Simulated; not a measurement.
**Run report: SrO, band-structure calculation**

The run: band-structure calculation of SrO (Fm-3m, 2 atoms in the cell). Method and program: DFT, LDA, PAW with the program's default frozen-core files, scalar-relativistic, no spin polarisation.

The structure derives from an entry of the Crystallography Open Database. It belongs to a series of runs on one base structure; here: PAW files in place of LAPW.

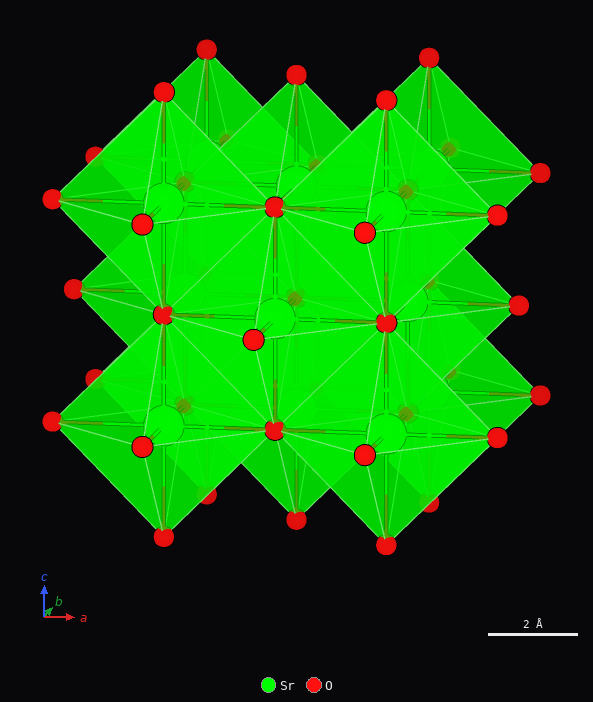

**Figure 1.** The structure (polyhedral view of the cell 4 times as large as that of the calculation, set on its symmetry axes, seen slightly off an axis; polyhedra are completed across the faces of the cell).

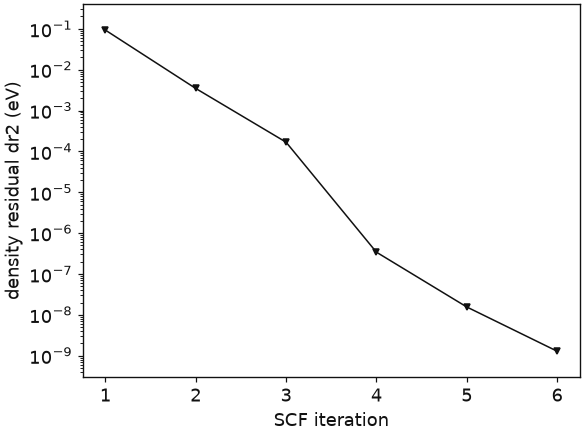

**Figure 2.** Convergence of the self-consistent field: density residual dr2 against the SCF iteration. The residual falls at every step.

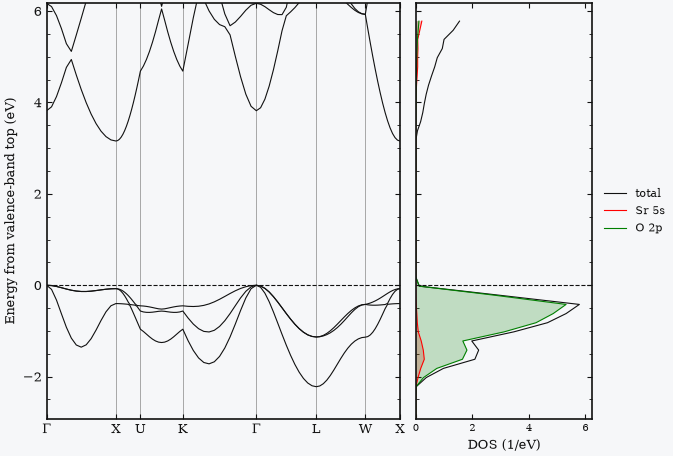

**Figure 3.** Band structure along Γ–X–U–K–Γ–L–W–X and density of states (projected on Löwdin-orthogonalised atomic shells), with energies from the valence-band top. There is a gap of 3.16 eV on this path, indirect, from Γ to X.

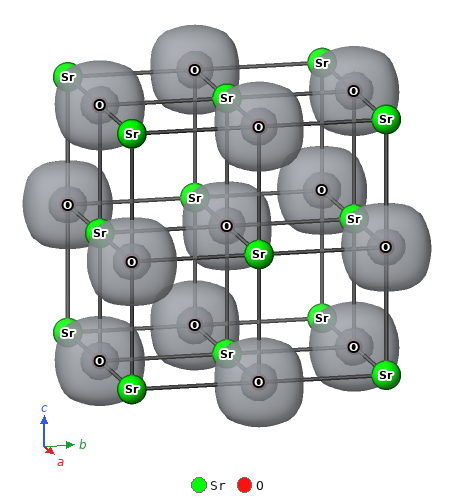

**Figure 4.** Isosurface of the ELF at 0.7 (grey), seen slightly off an axis. Only the valence region is drawn (cores and ρ < 0.01 e/Å³ removed). Sticks mark near contacts. The outline is the cell set on symmetry axes. The plotted fields are those of the smooth pseudo-waves, so they aren't physical inside the PAW spheres.

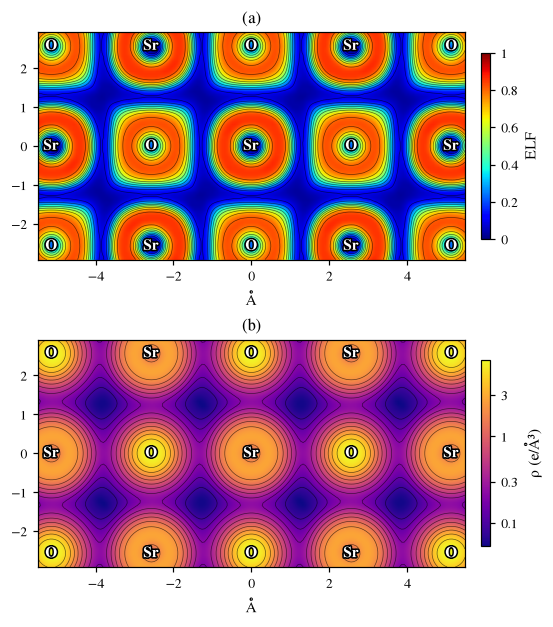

**Figure 5.** (a) ELF; (b) valence electron density on the (100) plane of the conventional cell. Sr–O (2.57 Å): the density is about 0.24 e/Å³ at the midpoint; the ELF is about 0.10 at the midpoint, which marks two separate closed shells. Away from the nuclei the density in this plane falls to 0.05 e/Å³ at its lowest. The strong features right at Sr lie inside the PAW spheres (semicore, d or f shells) and say nothing about bonding.

The input and output of the run follow.

### Input
```yaml
crystal:
  lattice:
    - [0.0, 2.5698, 2.5698]
    - [2.5698, 0.0, 2.5698]
    - [2.5698, 2.5698, 0.0]
  atoms:
    - { symbol: Sr, position: [0.0, 0.0, 0.0] }
    - { symbol: O, position: [0.5, 0.5, 0.5] }
kpoints:
  mp_grid: { grid: [8, 8, 8] }
  band_path:
    path:
      - [0.0, 0.0, 0.0]
      - [0.5, 0.0, 0.5]
      - [0.625, 0.25, 0.625]
      - [0.375, 0.375, 0.75]
      - [0.0, 0.0, 0.0]
      - [0.5, 0.5, 0.5]
      - [0.5, 0.25, 0.75]
      - [0.5, 0.0, 0.5]
    npoints: 14
scf:
  occupations: { method: fermi_dirac, width: 0.02 }
hamiltonian:
  xc: lda
  pseudopotentials: { kind: paw }
output:
  forces: true
  stress: true
  eigenvalues: true
  efg: { contact_densities: true }
  populations: true
  bader: true
  dos: { projected: true, de: 0.2, e_range: [-14, 8] }
  write_density: true
  write_potential: true
  elf: true
  volumetric_format: npy
```

Command:
```bash
dft run input.yaml --threads 1 --pin off --max-ram 3072MiB --backend cpu --events-out ev --progress --plain --runs-dir out
```

### What the program printed
```
Sr: output.efg is read without spin–orbit coupling, which moves field gradients at and beside such atoms by some per cent and up to a factor of two; PAW files take it under magnetization.noncollinear and magnetization.spin_orbit
Engine: dft, aarch64-unknown-linux-gnu
Pseudopotentials: kind: paw
Pseudopotential: Sr, paw, valence charge 10, recommended cutoff 420 eV (normal), Sr.paw
Pseudopotential: O, paw, valence charge 6, recommended cutoff 420 eV (normal), O.paw
Functional definition: SPW92
  exchange = slater_x
  correlation = pw_c
Crystal: 2 atoms, lattice volume = 33.941 Å³
Basis set: ecut = 420 eV, 645 PW (Γ)
Bands: 12, of which v1, the nominal top of the filled ones, is band 8 counted from 1 (7 counted from 0)
Symmetry: 48 space group operations
Space group: Fm-3m (ITA 225), of the structure as read, at distance tolerance 3.2e-5 Å
k-points: 29 of 512
Non-local potential: Sr, projectors of the file, l = 0: 3, l = 1: 2, l = 2: 2
Non-local potential: O, projectors of the file, l = 0: 2, l = 1: 2, l = 2: 1
PAW form: soft (Blöchl's): semilocal exchange-correlation on the pseudo side does not see the compensation charge
PAW frozen core: Sr, regenerated for the run's functional, and the local potential with it (the file was generated under x = pbe(κ = 0.804, μ = 0.2195149727645171), c = pbe(β = 0.06672455060314922))
PAW frozen core: O, regenerated for the run's functional, and the local potential with it (the file was generated under x = pbe(κ = 0.804, μ = 0.2195149727645171), c = pbe(β = 0.06672455060314922))
PAW one-centre angular grid: Sr, 110 points (default); XC on 64 Gauss nodes
PAW one-centre angular grid: O, 110 points (default); XC on 64 Gauss nodes
Initial density: superposition of atomic densities (neutral atoms: chi_scale 0, normalization atom), corrected by the library's trained network
Initial wavefunctions: pseudopotential atomic-orbital guess
Functional: x = slater, c = lda
SCF iter   1: F=—  HF=-4002.828921 eV  |F-HF|=—  |Δ(HF+E_count)|=         —  Δρ=1.64e-2  dr2=9.29e-2  ethr=1.77e-3  ⟨swp⟩=8.9  Hψ=2790  notcnv=0
preconditioner: auto → none  [insulator: Δε(μ)=2.874 eV  Ē_g=15.904 eV  σ=0.020 eV  W_gap=1.00  n_scr=8 (ndim 8)  ℏωp=23.8 eV  f_vac=0.000  D(μ)=0.00/eV (n_scr^D=0)  ε∞_Penn≈3.2]
SCF iter   2: F=—  HF=-4002.809754 eV  |F-HF|=—  |Δ(HF+E_count)|=   1.92e-2  Δρ=3.30e-3  dr2=3.47e-3  ethr=5.81e-4  ⟨swp⟩=2.0  Hψ=669  notcnv=0
SCF iter   3: F=—  HF=-4002.809069 eV  |F-HF|=—  |Δ(HF+E_count)|=   6.85e-4  Δρ=9.46e-4  dr2=1.68e-4  ethr=2.17e-5  ⟨swp⟩=2.0  Hψ=425  notcnv=0
SCF iter   4: F=—  HF=-4002.809025 eV  |F-HF|=—  |Δ(HF+E_count)|=   4.35e-5  Δρ=3.56e-5  dr2=3.42e-7  ethr=1.05e-6  ⟨swp⟩=2.2  Hψ=483  notcnv=0
SCF iter   5: F=—  HF=-4002.809022 eV  |F-HF|=—  |Δ(HF+E_count)|=   3.45e-6  Δρ=1.20e-5  dr2=1.56e-8  ethr=2.14e-9  ⟨swp⟩=2.3  Hψ=611  notcnv=0
SCF iter   6: F=-4002.809022 eV  HF=-4002.809022 eV  |F-HF|=1.06e-9  |Δ(HF+E_count)|=   4.52e-9  Δρ=2.22e-6  dr2=1.29e-9  ethr=9.76e-11  ⟨swp⟩=6.8  Hψ=2177  notcnv=0
SCF 1 converged in 6 iterations: F = -4002.809022 eV  dr2 = 1.29e-9
  greatest PAW one-centre occupation: 0.987 electrons in one spin orbital (limit 2), on the Sr atom at site 0 (counted from 0), in its partial waves of l = 0
NSCF: frozen V_eff on 99 k-points
SCF converged after 6 iterations
Free energy (F): -4002.809022 eV
Harris-Foulkes:  -4002.809022 eV  (|F-HF|=1.06e-9)
Internal energy: -4002.809022 eV  (E = F + TS)
E sigma→0 (E₀):  -4002.809022 eV
Fermi energy:    9.113851 eV
--- Per-component energies (eV) ---
  E_band       = -62.260799
  E_kinetic    = 421.382039
  E_local      = -866.030552  (includes V_loc(G=0)·N_el)
  E_nonlocal   = 256.126792
  E_hartree    = 231.640228
  E_xc         = -245.840433
  E_vxc        = -257.329572  (∫ρ·V_xc dr)
  E_paw        = -2743.804525  (= ΣΔE_a)
  E_vpaw       = -79.692318  (= ΣTr[D̂ρ^β])
  E_aug_tail   = 0.002465  (compensation charges beyond the density's cutoff)
  E_ewald      = -1056.676093
  E_core_change = 0.391057  (= ΣΔE_core)
  E_smearing   = -0.000000  (= −TS)
  E_closure    = -0.000000  (closes the sum)
  Σ components = -4002.809022   (vs F -4002.809022, Δ=0.00e0)
--- Forces (eV/Å), atoms counted from 1 ---
  atom   1  Sr    -0.00000000     0.00000000    -0.00000000
  atom   2  O      0.00000000     0.00000000     0.00000000
  max |Σ_I F_I| component: 2.68e-29 eV/Å
--- Stress (GPa, compression-positive) ---
       -4.180846       0.000000       0.000000
       -0.000000      -4.180846      -0.000000
       -0.000000       0.000000      -4.180846
  P = ⅓ Tr σ = -4.1808 GPa (-41.808 kbar)
--- PAW observables at the nuclei: V_zz in 10²¹ V/m², potentials from the cell's mean, atoms counted from 1 ---
  atom   1  Sr V_zz =    +0.000000   η = 0.0000   by run symmetry: forbidden
            electrostatic potential = -5511.952857 V   contact ρ = 399267.074976 e/Å³
  atom   2  O  V_zz =    -0.000000   η = 0.0000   by run symmetry: forbidden
            electrostatic potential = -625.475876 V   contact ρ = 2125.120503 e/Å³
--- Band table (eV; the first three rows and the last of 29) ---
  k-point 0: bands = ["-24.5592", "-7.2180", "-6.2114", "-6.2114", "-6.2114", "7.5337", "7.5337", "7.5337", "11.3530", "13.7034", "13.7034", "13.7034"]
  k-point 1: bands = ["-24.5384", "-7.6183", "-6.2241", "-6.2241", "-5.8612", "7.0640", "7.3374", "7.3374", "12.0640", "13.5295", "14.0112", "14.0112"]
  k-point 2: bands = ["-24.4877", "-8.2211", "-6.2546", "-6.2546", "-5.3802", "6.2206", "6.9134", "6.9134", "13.4319", "13.6178", "14.8510", "14.8510"]
  k-point 28: bands = ["-24.3710", "-7.9405", "-6.9217", "-6.9217", "-5.5802", "6.3975", "7.1144", "7.1144", "13.4629", "13.4629", "16.2075", "18.7814"]
--- Löwdin populations: 2 sites ---
  site symbol       q [e]
     0     Sr      8.3650
     1      O      7.3189
  spilling = 0.019760 (of n_electrons = 16.000000)
--- Bader charges: 2 sites ---
  site symbol  charge [e]  shift [e]
     0     Sr      1.4598     0.0001
     1      O     -1.4598     0.0001
  estimated error of the sums over rays = 1.8e-4 e
```

### File bader_charges.tsv
```
# site	symbol	x_ang	y_ang	z_ang	partial_charge_e	electrons	volume_ang3	relative_density_drop	shared_charge_e	partial_wave_shift_e
# quadrature_error_electrons = 1.8e-4
0	Sr	0.0000	0.0000	0.0000	1.45976	36.54024	17.16	-	1.45976	0.00009
1	O	2.5698	2.5698	2.5698	-1.45976	9.45976	16.79	-	-1.45976	0.00009
```

### File dos.tsv
```
# E-E_F[eV]	g_bin_mean(E)[states/eV]	N(E)
# format = dft-dos/2
# fermi_ev = 9.113851
# fermi_mp_grid = 8 8 8
# fermi_mp_shift = 0 0 0
# g_bin_mean(E): the states in a bin one row spacing wide, centred on E, divided by that spacing. States that the method places at a single energy (under output.dos.method: tetrahedron, those of a tetrahedron whose four corners have one energy) are counted whole in the row whose bin holds that energy (on the edge of two bins, in the lower row). The sum of g_bin_mean over a run of rows, times the row spacing, is the number of states from half a spacing under the first of them to half a spacing over the last (a plain sum, not the trapezoid rule).
-14.000000	5.702932e-3	1.000000e1
-13.800000	0.000000e0	1.000000e1
-13.600000	0.000000e0	1.000000e1
-13.400000	0.000000e0	1.000000e1
-13.200000	0.000000e0	1.000000e1
-13.000000	0.000000e0	1.000000e1
-12.800000	0.000000e0	1.000000e1
-12.600000	0.000000e0	1.000000e1
-12.400000	0.000000e0	1.000000e1
-12.200000	0.000000e0	1.000000e1
-12.000000	0.000000e0	1.000000e1
-11.800000	0.000000e0	1.000000e1
-11.600000	0.000000e0	1.000000e1
-11.400000	0.000000e0	1.000000e1
-11.200000	0.000000e0	1.000000e1
-11.000000	0.000000e0	1.000000e1
-10.800000	0.000000e0	1.000000e1
-10.600000	0.000000e0	1.000000e1
-10.400000	0.000000e0	1.000000e1
-10.200000	0.000000e0	1.000000e1
-10.000000	0.000000e0	1.000000e1
-9.800000	0.000000e0	1.000000e1
-9.600000	0.000000e0	1.000000e1
-9.400000	0.000000e0	1.000000e1
-9.200000	0.000000e0	1.000000e1
-9.000000	0.000000e0	1.000000e1
-8.800000	0.000000e0	1.000000e1
-8.600000	0.000000e0	1.000000e1
-8.400000	0.000000e0	1.000000e1
-8.200000	0.000000e0	1.000000e1
-8.000000	0.000000e0	1.000000e1
-7.800000	0.000000e0	1.000000e1
-7.600000	0.000000e0	1.000000e1
-7.400000	0.000000e0	1.000000e1
-7.200000	0.000000e0	1.000000e1
-7.000000	0.000000e0	1.000000e1
-6.800000	0.000000e0	1.000000e1
-6.600000	0.000000e0	1.000000e1
-6.400000	0.000000e0	1.000000e1
-6.200000	0.000000e0	1.000000e1
-6.000000	0.000000e0	1.000000e1
-5.800000	0.000000e0	1.000000e1
-5.600000	0.000000e0	1.000000e1
-5.400000	0.000000e0	1.000000e1
-5.200000	0.000000e0	1.000000e1
-5.000000	0.000000e0	1.000000e1
-4.800000	0.000000e0	1.000000e1
-4.600000	0.000000e0	1.000000e1
-4.400000	0.000000e0	1.000000e1
-4.200000	0.000000e0	1.000000e1
-4.000000	0.000000e0	1.000000e1
-3.800000	1.491454e-2	1.000000e1
-3.600000	3.717985e-1	1.002357e1
-3.400000	9.774336e-1	1.015928e1
-3.200000	2.089895e0	1.043683e1
-3.000000	2.224560e0	1.090380e1
-2.800000	1.980237e0	1.134071e1
-2.600000	3.470812e0	1.176366e1
-2.400000	4.660508e0	1.271231e1
-2.200000	5.318881e0	1.363503e1
-2.000000	5.788169e0	1.494824e1
-1.800000	2.978660e0	1.577600e1
-1.600000	1.241308e-1	1.599991e1
-1.400000	0.000000e0	1.600000e1
-1.200000	0.000000e0	1.600000e1
-1.000000	0.000000e0	1.600000e1
-0.800000	0.000000e0	1.600000e1
-0.600000	0.000000e0	1.600000e1
-0.400000	0.000000e0	1.600000e1
-0.200000	0.000000e0	1.600000e1
0.000000	0.000000e0	1.600000e1
0.200000	0.000000e0	1.600000e1
0.400000	0.000000e0	1.600000e1
0.600000	0.000000e0	1.600000e1
0.800000	0.000000e0	1.600000e1
1.000000	0.000000e0	1.600000e1
1.200000	0.000000e0	1.600000e1
1.400000	0.000000e0	1.600000e1
1.600000	3.429163e-3	1.600000e1
1.800000	5.812719e-2	1.600406e1
2.000000	1.708572e-1	1.602661e1
2.200000	2.471612e-1	1.606986e1
2.400000	3.025710e-1	1.612471e1
2.600000	3.677637e-1	1.619143e1
2.800000	4.511635e-1	1.627270e1
3.000000	5.564354e-1	1.637298e1
3.200000	6.689790e-1	1.649595e1
3.400000	7.594733e-1	1.663853e1
3.600000	9.374495e-1	1.680964e1
3.800000	9.993142e-1	1.700163e1
4.000000	1.322296e0	1.722148e1
4.200000	1.546369e0	1.752166e1
4.400000	1.525306e0	1.782922e1
4.600000	1.088361e0	1.808555e1
4.800000	8.839832e-1	1.831244e1
5.000000	1.031047e0	1.846493e1
5.200000	1.673982e0	1.873490e1
5.400000	2.068206e0	1.912253e1
5.600000	1.940459e0	1.953463e1
5.800000	1.425209e0	1.987781e1
6.000000	1.061504e0	2.011630e1
6.200000	9.224150e-1	2.031183e1
6.400000	9.137623e-1	2.050158e1
6.600000	7.249000e-1	2.065891e1
6.800000	8.457123e-1	2.080564e1
7.000000	1.428625e0	2.102446e1
7.200000	2.660293e0	2.139954e1
7.400000	3.479163e0	2.208221e1
7.600000	2.399774e0	2.270948e1
7.800000	1.266245e0	2.303536e1
8.000000	7.763042e-1	2.323064e1
```

### File populations.tsv
```
# site	symbol	l	j	q
# orbitals = lowdin
# n_electrons = 16.000000
# spilling = 0.019760
0	Sr	0_4S	-	1.949458
0	Sr	0_5S	-	0.443707
0	Sr	1_4P	-	5.971815
1	O	0_2S	-	1.879577
1	O	1_2P	-	5.439278
```

### File rho_z.tsv
```
# z_ang	rho[e/angstrom^3]
# format = dft-planar-average/11
# lattice	0.000000000	2.569800000	2.569800000
# lattice	2.569800000	0.000000000	2.569800000
# lattice	2.569800000	2.569800000	0.000000000
# sites	2
# site	38	0.000000000	0.000000000	0.000000000
# site	8	2.569800000	2.569800000	2.569800000
0.000000	5.677698e-1
0.145370	5.648744e-1
0.290740	5.506556e-1
0.436110	5.153323e-1
0.581479	4.578109e-1
0.726849	3.915006e-1
0.872219	3.377555e-1
1.017589	3.158063e-1
1.162959	3.385348e-1
1.308329	4.067506e-1
1.453698	5.011712e-1
1.599068	5.886166e-1
1.744438	6.398394e-1
1.889808	6.398394e-1
2.035178	5.886166e-1
2.180548	5.011712e-1
2.325917	4.067506e-1
2.471287	3.385348e-1
2.616657	3.158063e-1
2.762027	3.377555e-1
2.907397	3.915006e-1
3.052767	4.578109e-1
3.198136	5.153323e-1
3.343506	5.506556e-1
3.488876	5.648744e-1
```

### File v_z.tsv
```
# z_ang	v_es[eV]	v_tot[eV]
# format = dft-planar-average/11
# xc	lda
# density_cutoff_ev	1680
# datasets	Sr=:simpson_from_first_knot:soft:shift=-1598758	O=:simpson_from_first_knot:soft:shift=-566719
# lattice	0.000000000	2.569800000	2.569800000
# lattice	2.569800000	0.000000000	2.569800000
# lattice	2.569800000	2.569800000	0.000000000
# sites	2
# site	38	0.000000000	0.000000000	0.000000000
# site	8	2.569800000	2.569800000	2.569800000
0.000000	-9.427247e0	-2.100189e1
0.145370	-8.694093e0	-2.019686e1
0.290740	-6.608689e0	-1.791397e1
0.436110	-3.554389e0	-1.458271e1
0.581479	-6.820012e-2	-1.079703e1
0.726849	3.221313e0	-7.237154e0
0.872219	5.859043e0	-4.396231e0
1.017589	7.316807e0	-2.826567e0
1.162959	7.567264e0	-2.560799e0
1.308329	7.305035e0	-2.882685e0
1.453698	6.905703e0	-3.376216e0
1.599068	6.471630e0	-3.898892e0
1.744438	6.184561e0	-4.238851e0
1.889808	6.184561e0	-4.238851e0
2.035178	6.471630e0	-3.898892e0
2.180548	6.905703e0	-3.376216e0
2.325917	7.305035e0	-2.882685e0
2.471287	7.567264e0	-2.560799e0
2.616657	7.316807e0	-2.826567e0
2.762027	5.859043e0	-4.396231e0
2.907397	3.221313e0	-7.237154e0
3.052767	-6.820012e-2	-1.079703e1
3.198136	-3.554389e0	-1.458271e1
3.343506	-6.608689e0	-1.791397e1
3.488876	-8.694093e0	-2.019686e1
```

### Results in brief

| quantity | value |
| --- | --- |
| outcome | converged |
| space group (tolerance 0.01 Å) | Fm-3m (225) |
| electrons treated | 16 |
| free energy | −4002.8090 eV |
| Fermi energy | 9.114 eV |
| gap on the k-point mesh | 3.16 eV |
| pressure | −4.18 GPa |
| field gradient V_zz (10²¹ V/m²) | zero at all sites |
| largest force (length of the vector) | under 0.001 eV/Å |
| hardware | 1 thread of Arm Neoverse V2, 24 GiB of memory available, shared host |
| wall time | 7.9 s |
| peak memory | 0.3 GiB |

### Notes

The program warns: the field gradients leave out spin–orbit coupling.
